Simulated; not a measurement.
# NiO2: how the settings move a single-point run

Aim: see which settings change the result for NiO2, by how much, and at what cost.

Computed with an electronic-structure code (reference: DFT, PBE, all-electron PAW with datasets made for the crystal, scalar-relativistic, unless a step's input says otherwise).

1 further run of the same task is left out (it didn't finish).

**1. The structure to begin with**

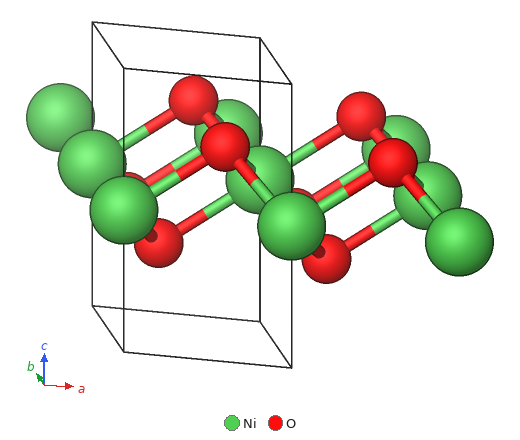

Start, viewed slightly off an axis; nickel green, oxygen red. 2×2×1 cells are drawn. Atoms on the faces are drawn again on the opposite ones.

As a file:

```
Ni O
1.0
     2.79878    0.00000    0.00000
    -1.39939    2.42382    0.00000
     0.00000    0.00000    4.61827
Ni O
1 2
Direct
  0.00000 0.00000 0.50000
  0.66667 0.33333 0.70604
  0.33333 0.66667 0.29396
```

**2. Baseline**

input.yaml reads:

```yaml
crystal:
  lattice:
    - [2.798781865, 0.0, 0.0]
    - [-1.3993909325, 2.4238161948, 0.0]
    - [0.0, 0.0, 4.618273]
  atoms:
    - { symbol: Ni, position: [0.0, 0.0, 0.5] }
    - { symbol: O, position: [0.6666666667, 0.3333333333, 0.706039] }
    - { symbol: O, position: [0.3333333333, 0.6666666667, 0.293961] }
kpoints:
  mp_grid: { grid: [11, 11, 6] }
  band_path:
    path:
      - [0.0, 0.0, 0.0]
      - [0.5, 0.0, 0.0]
      - [0.3333333333, 0.3333333333, 0.0]
      - [0.0, 0.0, 0.0]
      - [0.0, 0.0, 0.5]
      - [0.5, 0.0, 0.5]
      - [0.3333333333, 0.3333333333, 0.5]
      - [0.0, 0.0, 0.5]
      - [0.5, 0.0, 0.5]
    npoints: 8
scf:
  occupations: { method: fermi_dirac, width: 0.02 }
hamiltonian:
  xc: pbe
  pseudopotentials: { kind: all_electron, datasets: crystal }
output:
  forces: true
  stress: true
  eigenvalues: true
  efg: { contact_densities: true }
```

Run with:

```bash
dft run input.yaml --threads 1 --pin off --max-ram 4096MiB --backend cpu --events-out ev --progress --plain --runs-dir out
```

From the output:

```text
[...]
Basis set: ecut = 540 eV, 893 PW (Γ), exchange–correlation on 48×48×72 points (8 copies of the dense FFT grid, shifted against one another)
[...]
k-points: 84 of 726
[...]
SCF iter   1: F=—  HF=-45484.548208 eV  |F-HF|=—  |Δ(HF+E_count)|=         —  Δρ=4.21e-1  dr2=4.91e1  ethr=1.00e-1  ⟨swp⟩=2.0  Hψ=6794  notcnv=0
preconditioner: auto → none  [insulator: Δε(μ)=1.169 eV  Ē_g=13.445 eV  σ=0.020 eV  W_gap=1.00  n_scr=2 (ndim 8)  ℏωp=31.1 eV  f_vac=0.086  D(μ)=0.00/eV (n_scr^D=0)  ε∞_Penn≈6.4]
SCF iter   2: F=—  HF=-45512.052008 eV  |F-HF|=—  |Δ(HF+E_count)|=    2.75e1  Δρ=7.10e-1  dr2=1.36e2  ethr=1.00e-1  ⟨swp⟩=4.0  Hψ=3944  notcnv=0  recentre
[...]
SCF iter   9: F=—  HF=-45476.772705 eV  |F-HF|=—  |Δ(HF+E_count)|=   6.83e-6  Δρ=3.03e-5  dr2=7.47e-8  ethr=3.06e-7  ⟨swp⟩=2.0  Hψ=2187  notcnv=0  defer=1
SCF iter  10: F=-45476.772706 eV  HF=-45476.772706 eV  |F-HF|=7.78e-8  |Δ(HF+E_count)|=   8.45e-7  Δρ=1.61e-5  dr2=8.01e-8  ethr=3.40e-10  ⟨swp⟩=3.8  Hψ=3235  notcnv=0
[...]
SCF converged after 10 iterations
Free energy (F): -45476.772705 eV
[...]
E sigma→0 (E₀):  -45476.772705 eV
[...]
Fermi energy:    7.843296 eV
[...]
  P = ⅓ Tr σ = 2.8749 GPa (28.749 kbar)
[...]
```

It took 30 s on 1 thread, shared host.

**3. Changed: mp_grid.grid [16, 16, 9], dispersion d3bj**

Changes to input.yaml since step 2:

```diff
@@ -10,3 +10,3 @@
 kpoints:
-  mp_grid: { grid: [11, 11, 6] }
+  mp_grid: { grid: [16, 16, 9] }
   band_path:
@@ -28,2 +28,3 @@
   pseudopotentials: { kind: all_electron, datasets: crystal }
+  dispersion: d3bj
 output:
```

Run with:

```bash
dft run input.yaml --threads 1 --pin off --max-ram 4096MiB --backend cpu --events-out ev --progress --plain --runs-dir out
```

The program printed:

```text
hamiltonian.pseudopotentials.datasets: crystal makes datasets for this crystal and solves the spheres of its atoms anew in each pass: cutoff 540.0 eV, the density's 2160.0 eV; for an error of 0.50 meV an atom under PBE, 1.5 meV for the cell; an energy difference from a run of another recipe may be off by several times the error for the cell, under r2SCAN by more, where some 0.1 meV an atom stays at smaller errors; O in spheres of 0.857 Å, 6 of its electrons in bands; Ni in spheres of 1.016 Å, 10 of its electrons in bands, 8 on its site; only band paths and densities of states list, in semicore columns, the levels of the semicore shells that are solved separately: 3s of Ni, 3p of Ni
Engine: dft
Pseudopotentials: kind: all_electron
Pseudopotential: Ni, paw, valence charge 18, recommended cutoff 540 eV (normal), Koelling and Harmon's equation, gaussian nucleus
Pseudopotential: O, paw, valence charge 6, recommended cutoff 540 eV (normal), Koelling and Harmon's equation, gaussian nucleus
Functional definition: PBE
  parameter kappa = 0.804
  parameter beta = 0.06672455060314922
  exchange = pbe_x(kappa = kappa, mu = beta*pi^2/3)
  correlation = pbe_c(beta = beta)
Crystal: 3 atoms, lattice volume = 31.329 Å³
Basis set: ecut = 540 eV, 893 PW (Γ), exchange–correlation on 48×48×72 points (8 copies of the dense FFT grid, shifted against one another)
Bands: 15, of which v1, the nominal top of the filled ones, is band 11 counted from 1 (10 counted from 0)
Symmetry: 12 space group operations
Space group: P-3m1 (ITA 164), of the structure as read, at distance tolerance 3.2e-5 Å
k-points: 234 of 2304
Non-local potential: Ni, projectors of the file, l = 0: 1, l = 1: 1, l = 2: 2
Non-local potential: O, projectors of the file, l = 0: 1, l = 1: 2
PAW form: soft (Blöchl's): semilocal exchange-correlation on the pseudo side does not see the compensation charge
PAW one-centre angular grid: Ni, 590 points (default); XC on its mesh's 1833 points in the sphere
PAW one-centre angular grid: O, 110 points (default); XC on its mesh's 1893 points in the sphere
Initial density: superposition of atomic densities (neutral atoms: chi_scale 0, normalization atom)
Initial wavefunctions: pseudopotential atomic-orbital guess
Functional: x = pbe(κ = 0.804, μ = 0.2195149727645171), c = pbe(β = 0.06672455060314922)
iter 1 solved again at ethr=1.00e-1 eV; its pass at ethr=1.00e-1 eV (dr2=4.86e1 eV) is discarded
SCF iter   1: F=—  HF=-45485.010473 eV  |F-HF|=—  |Δ(HF+E_count)|=         —  Δρ=4.21e-1  dr2=4.91e1  ethr=1.00e-1  ⟨swp⟩=2.0  Hψ=19004  notcnv=0
preconditioner: auto → none  [insulator: Δε(μ)=1.163 eV  Ē_g=13.436 eV  σ=0.020 eV  W_gap=1.00  n_scr=2 (ndim 8)  ℏωp=31.1 eV  f_vac=0.086  D(μ)=0.00/eV (n_scr^D=0)  ε∞_Penn≈6.4]
SCF iter   2: F=—  HF=-45512.506819 eV  |F-HF|=—  |Δ(HF+E_count)|=    2.75e1  Δρ=7.10e-1  dr2=1.36e2  ethr=1.00e-1  ⟨swp⟩=4.0  Hψ=10981  notcnv=0  recentre
preconditioner: auto → LDOS  [metal: Δε(μ)=0.018 eV  Ē_g=16.611 eV  σ=0.020 eV  W_gap=0.21  n_scr=2 (ndim 8)  ℏωp=31.1 eV  f_vac=0.118  D(μ)=1.44/eV (n_scr^D=10)  β→1.0]
SCF iter   3: F=—  HF=-45477.513787 eV  |F-HF|=—  |Δ(HF+E_count)|=    3.50e1  Δρ=9.98e-2  dr2=2.25e0  ethr=1.00e-1  ⟨swp⟩=4.1  Hψ=10223  notcnv=0  defer=33
iter 4 solved again at ethr=9.18e-4 eV; its pass at ethr=1.02e-2 eV (dr2=2.02e-1 eV) is discarded
SCF iter   4: F=—  HF=-45477.284820 eV  |F-HF|=—  |Δ(HF+E_count)|=   2.29e-1  Δρ=3.08e-2  dr2=2.07e-1  ethr=9.18e-4  ⟨swp⟩=2.4  Hψ=16588  notcnv=0  defer=28
SCF iter   5: F=—  HF=-45477.239662 eV  |F-HF|=—  |Δ(HF+E_count)|=   4.52e-2  Δρ=1.35e-2  dr2=4.90e-2  ethr=9.18e-4  ⟨swp⟩=3.1  Hψ=8507  notcnv=0  defer=3
SCF iter   6: F=—  HF=-45477.234279 eV  |F-HF|=—  |Δ(HF+E_count)|=   5.38e-3  Δρ=2.00e-3  dr2=9.05e-4  ethr=2.23e-4  ⟨swp⟩=2.0  Hψ=7026  notcnv=0  defer=2
SCF iter   7: F=—  HF=-45477.234993 eV  |F-HF|=—  |Δ(HF+E_count)|=   7.14e-4  Δρ=9.22e-4  dr2=2.03e-4  ethr=4.12e-6  ⟨swp⟩=2.6  Hψ=8951  notcnv=0  defer=8
SCF iter   8: F=—  HF=-45477.234978 eV  |F-HF|=—  |Δ(HF+E_count)|=   1.54e-5  Δρ=4.86e-4  dr2=6.49e-5  ethr=9.24e-7  ⟨swp⟩=2.0  Hψ=6114  notcnv=0  defer=1
SCF iter   9: F=—  HF=-45477.234971 eV  |F-HF|=—  |Δ(HF+E_count)|=   6.56e-6  Δρ=2.98e-5  dr2=7.13e-8  ethr=2.95e-7  ⟨swp⟩=2.0  Hψ=6102  notcnv=0  defer=1
SCF iter  10: F=-45477.234972 eV  HF=-45477.234972 eV  |F-HF|=6.59e-8  |Δ(HF+E_count)|=   8.45e-7  Δρ=1.48e-5  dr2=6.81e-8  ethr=3.24e-10  ⟨swp⟩=3.8  Hψ=8993  notcnv=0
SCF 1 converged in 10 iterations: F = -45477.234971 eV  dr2 = 6.81e-8
  Residual-converged pass: ⟨swp⟩=2.6  Hψ=6295  notcnv=0  max |occ|·‖R‖ = 6.4e-6 eV (tolerance 6.5e-6 eV)  dr2=6.89e-8  dr2_onsite=3.82e-8  max |Δocc| = 6.0e-17
NSCF: frozen V_eff on 65 k-points
SCF converged after 10 iterations
Free energy (F): -45477.234971 eV
Harris-Foulkes:  -45477.234971 eV  (|F-HF|=6.59e-8)
Internal energy: -45477.234971 eV  (E = F + TS)
E sigma→0 (E₀):  -45477.234971 eV
Past the cutoff: the bands carry plane waves up to 1.75 times it, of which those up to 1.5 times it add -0.000132 eV an atom, each by itself; the spheres take 0.000103 eV an atom off the energy for waves past 1.75 times it
By the cutoff:   a pressure is off by up to 0.006 GPa (1.2 times the spheres' own share and the shells' term, over an atom's volume, and 0.004 GPa: a bound that held against runs at twice the plane waves)
Past the cutoffs: a stress includes 0.0036 GPa for waves and charges beyond them, in addition to the slope of what the spheres take
In the spheres:  the bands' charges fall short by 5.3e-8 e at most (sound up to 1e-3), those of shells solved beside the bands by 3.1e-7 e (sound up to 5e-4)
Fermi energy:    7.863706 eV
--- Per-component energies (eV) ---
  The terms above E_closure are by the made datasets' own strengths, without shells solved beside the bands.
--- Forces (eV/Å), atoms counted from 1 ---
  atom   1  Ni    -0.00000000     0.00000000     0.00000000
  atom   2  O     -0.00000000    -0.00000000    -0.02826365
  atom   3  O      0.00000000     0.00000000     0.02826365
  max |Σ_I F_I| component: 3.47e-18 eV/Å
--- Stress (GPa, compression-positive) ---
        1.514356       0.000000       0.000000
        0.000000       1.514356      -0.000000
        0.000000      -0.000000      -1.186726
  P = ⅓ Tr σ = 0.6140 GPa (6.140 kbar)
  It holds what live shells' own plane waves past their cutoff add
--- PAW observables at the nuclei: V_zz in 10²¹ V/m², potentials from the cell's mean, atoms counted from 1 ---
  atom   1  Ni V_zz =    -2.313550   η = 0.0000   by run symmetry: allowed
            electrostatic potential = -3564.236880 V   contact ρ = 130479.921841 e/Å³
  atom   2  O  V_zz =    -3.308250   η = 0.0000   by run symmetry: allowed
            electrostatic potential = -621.570083 V   contact ρ = 2161.654694 e/Å³
  atom   3  O  V_zz =    -3.308250   η = 0.0000   by run symmetry: allowed
            electrostatic potential = -621.570083 V   contact ρ = 2161.654694 e/Å³
--- Band table (eV; the first three rows and the last of 234) ---
  k-point 0: bands = ["-12.2185", "-9.8094", "1.5766", "1.9377", "1.9377", "5.2484", "5.2484", "6.3098", "6.3098", "6.6378", "6.9318", "9.5927", "9.5927"]
  k-point 1: bands = ["-12.2062", "-9.8313", "1.6449", "1.9388", "1.9388", "5.2480", "5.2480", "6.3053", "6.3053", "6.4270", "7.0378", "9.5976", "9.5976"]
  k-point 2: bands = ["-12.1744", "-9.8875", "1.8296", "1.9415", "1.9415", "5.2472", "5.2472", "6.0448", "6.2941", "6.2941", "7.1473", "9.6098", "9.6098"]
  k-point 233: bands = ["-10.2039", "-10.1370", "1.7062", "1.7348", "2.5182", "3.8982", "4.0185", "4.5172", "5.5812", "6.4446", "6.6020", "8.9905", "9.0200"]
```

Run time: 84 s. Hardware: 1 thread, shared host.

The energy moves by -154.1 meV/atom, nearly all of it the dispersion term itself (-154.1 meV/atom); that offset belongs to the model and is no gain or loss of stability; the pressure goes from 2.9 to 0.6 GPa and the gap on the mesh goes from 0.97 to 0.99 eV.

**4. Comparison**

| run | ending | energy change | pressure (GPa) | gap (eV) | force (eV/Å) | cycles | time |
| --- | --- | --- | --- | --- | --- | --- | --- |
| reference | converged | 0 | 2.9 | 0.97 | 0.04 | 10 | 30 s |
| 1: mp_grid.grid [16, 16, 9], dispersion d3bj | converged | -154.1 meV/atom (offset of the dispersion model) | 0.6 | 0.99 | 0.03 | 10 | 84 s |

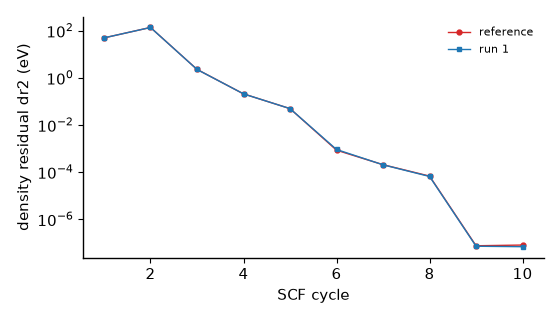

Residual by cycle in the longest SCF loop of each run; runs are numbered as in the table.

**Reading.** The energy moves by -154.1 meV/atom, nearly all of it the dispersion term itself (-154.1 meV/atom); that offset belongs to the model and is no gain or loss of stability; the pressure goes from 2.9 to 0.6 GPa and the gap on the mesh goes from 0.97 to 0.99 eV.

The gaps are Kohn-Sham values of a semilocal functional, not quasiparticle or optical gaps. Such gaps usually fall short of the measured ones.
